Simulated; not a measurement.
The structure in question:

```cif
data_structure
_symmetry_space_group_name_H-M 'P 1'
_symmetry_Int_Tables_number 1
_cell_length_a 3.3891
_cell_length_b 3.3891
_cell_length_c 18.7869
_cell_angle_alpha 89.973
_cell_angle_beta 90.027
_cell_angle_gamma 120.001
_cell_volume 186.87
loop_
_atom_site_label
_atom_site_type_symbol
_atom_site_fract_x
_atom_site_fract_y
_atom_site_fract_z
_atom_site_occupancy
Ni1 Ni 0.00000 0.00000 0.00000 1
Cl1 Cl 0.66680 0.33320 0.06733 1
Ni2 Ni 0.66667 0.33333 0.33333 1
Cl2 Cl 0.33347 0.66653 0.40067 1
Ni3 Ni 0.33333 0.66667 0.66667 1
Cl3 Cl 0.00013 0.99987 0.73400 1
Cl4 Cl 0.99987 0.00013 0.26600 1
Cl5 Cl 0.66653 0.33347 0.59933 1
Cl6 Cl 0.33320 0.66680 0.93267 1
```

Give a crystallographic description of this input.

Its composition is NiCl2. Within 0.01 Å the space group is R-3m (No. 166), rhombohedral (trigonal R): cadmium chloride (CdCl₂) type. It has 9 atoms to the cell (3 Ni, 6 Cl). The polyhedra are NiCl6 octahedra; they share edges. Ni is coordinated by six Cl in an octahedral arrangement at 2.33 Å. The coordination shell of Cl holds three Ni in a trigonal pyramidal arrangement at 2.33 Å. The contacts within bonding distance build NiCl2 layers parallel to (001).

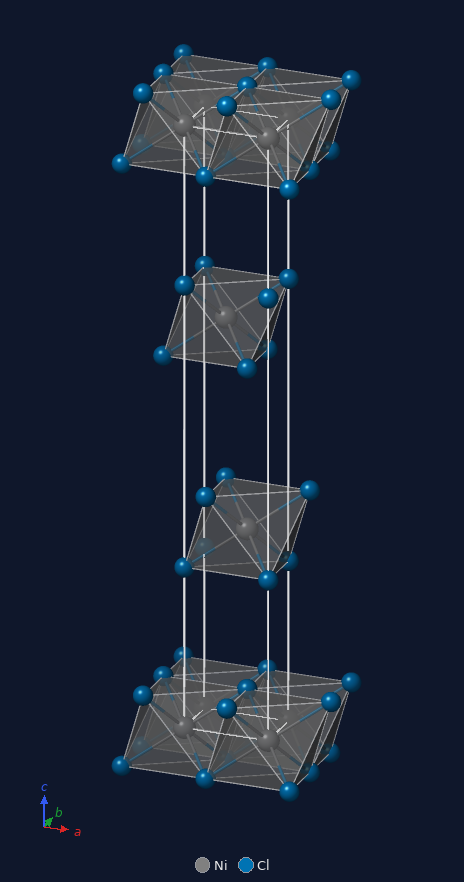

Drawn in the polyhedral manner and seen slightly off an axis. One drawn cell (a repeat of the simulation cell) is framed, with atoms on its boundary repeated. Some atoms of the next cells are drawn as well. Colours: nickel grey, chlorine blue.

Origin of the cell: a structure as deposited in the Crystallography Open Database. Earlier steps of the study, as a rule a relaxation of our own, may have changed the cell and positions, so they can lie some per cent off the listed ones. It went into a calculation with the program.

Timing: a run of the LDA single point behind this (3 atoms in its input) took 3.8 s of wall time on 4 threads of Arm Neoverse V2, with a peak memory of 0.5 GiB. Command: `dft run input.yaml --threads 4 --pin off --max-ram 9216MiB --backend cpu --events-out ev --progress --plain --runs-dir out`. The host was shared with other jobs. The program was a development build.
